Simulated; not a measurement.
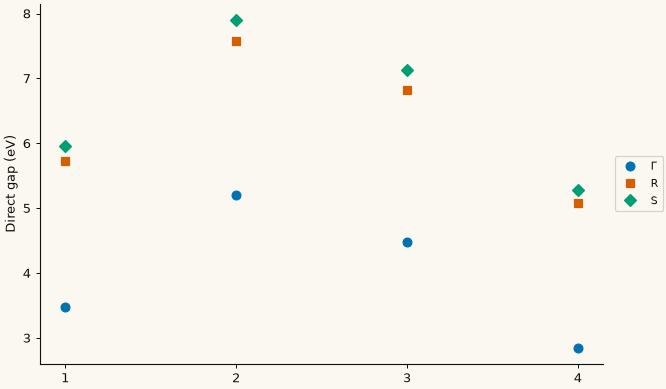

Direct gap at each named k point, by several methods on one cell of Mg$_{2}$SnO$_{4}$, space group Imma, 14 atoms in the primitive cell, relaxed with r2SCAN; a = 6.11 Å, b = 6.11 Å, c = 6.11 Å, α = 120.65°, β = 118.80°, γ = 90.49°. All runs are without spin-orbit coupling and carry no moments. In reduced coordinates of the cell that was run, R is (0, 0.5, 0) and S is (0.5, 0, 0). The cell is at 6 GPa in PBE.

Question: Which column is which method? They are PBE, r2SCAN, PBE0 and HSE06.

Answer: 1 is r2SCAN; 2 is PBE0; 3 is HSE06; 4 is PBE.

| method | program | Γ (eV) | R (eV) | S (eV) |
| --- | --- | --- | --- | --- |
| PBE | unnamed code | 2.85 | 5.08 | 5.28 |
| r2SCAN | unnamed code | 3.47 | 5.72 | 5.96 |
| HSE06 | unnamed code | 4.48 | 6.82 | 7.13 |
| PBE0 | unnamed code | 5.20 | 7.58 | 7.90 |

Question: Does HSE06 open these direct gaps by one amount over PBE?

Answer: The shifts are +1.63 eV at Γ, +1.74 eV at R and +1.85 eV at S, and at points that aren't plotted +1.79 eV (T), +1.82 eV (W), +1.87 eV (Z), +1.89 eV (X) and +1.91 eV (Y): over the named points that both runs hold, a spread of 0.28 eV on a mean of 1.81 eV, so one shift describes them only roughly.

Settings. PBE: built-in PAW set, 6×6×6 k mesh, 420 eV cutoff, Fermi-Dirac smearing of 0.02 eV. r2SCAN: built-in PAW set, 6×6×6 k mesh, 500 eV cutoff, fixed occupations. HSE06: built-in PAW set, 4×4×4 k mesh, 420 eV cutoff, fixed occupations. PBE0: built-in PAW set, 4×4×4 k mesh, 420 eV cutoff, fixed occupations.

The cell comes from a database of computed structures, and whether it is the stable form of this composition wasn't checked. r2SCAN, HSE06 and PBE0: the PAW data sets were made with another functional. LDA, GGA and most meta-GGA functionals understate gaps. In reduced coordinates of the cell that was run, T is (0, 0, 0.5), W is (0.25, 0.25, 0.25), Z is (0.5, 0.5, −0.5), X is (−0.374, 0.374, 0.374) and Y is (0.381, −0.381, 0.381).

Wall time of the runs with 14 atoms in the input: PBE band structure, 12 s; r2SCAN single point, 14 s; HSE06 single point, 1.8 min; PBE0 single point, 1.8 min. They ran on one NVIDIA H100 GPU, with 2 threads of AMD EPYC 7R13 (Zen 3). This isn't a like-for-like benchmark. The hosts were shared, so the times are rough. The program was a development build.
